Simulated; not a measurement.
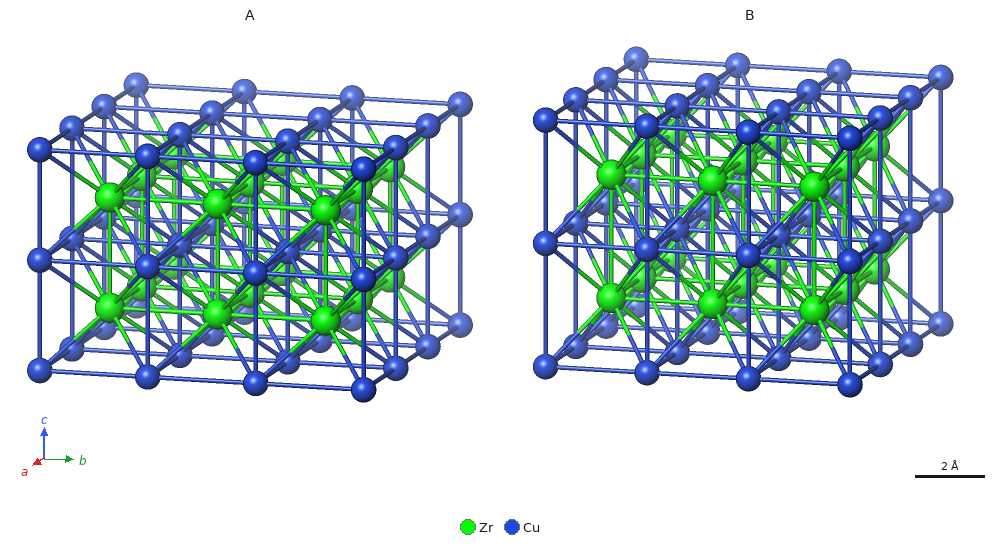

Two geometries of a crystal of ZrCu (set up in Pm-3m): one is the relaxed structure, the other was perturbed away from it. A ball-and-stick model of the cell of the calculation, repeated 3 × 3 × 2 with one cell outlined, seen slightly off an axis.

Level of theory: DFT PBE, scalar-relativistic, plane waves, PAW. Settings: plane-wave cutoff 420 eV; k-point mesh 14 × 14 × 14; occupations gaussian; smearing width 0.1 eV; no spin polarisation.

> Which one is perturbed?

Structure B is the perturbed one. Biaxial strain in the a–b plane, −6.0 %, is applied. The c axis and the atoms are relaxed. Energy change: +22.5 meV per atom. The pressure goes from 0.0 to 1.0 GPa. The principal stresses (compression positive) are 0.0 GPa along c and 1.5 GPa across it. It is metallic before and after. The volume changes by −1.3 %, with a = b 3.271 → 3.075 Å (−6.0 %), c 3.271 → 3.653 Å (+11.7 %). The atoms keep their places relative to the cell (all moves are under 0.005 Å). Some distances before and after: Zr–Zr 3.271 → 3.075 to 3.653 Å, Cu–Cu 3.271 → 3.075 to 3.653 Å, Cu–Zr 2.833 → 2.839 Å. The space group (tolerance 0.01 Å) goes from Pm-3m (No. 221) to P4/mmm (No. 123).

Wall times with 2 atoms in the input, where recorded: PBE single point, 5.2 s; PBE cell relaxation, 67 s. They ran on one thread (processor not recorded). Each time covers all that its run computed. The program was a development build.
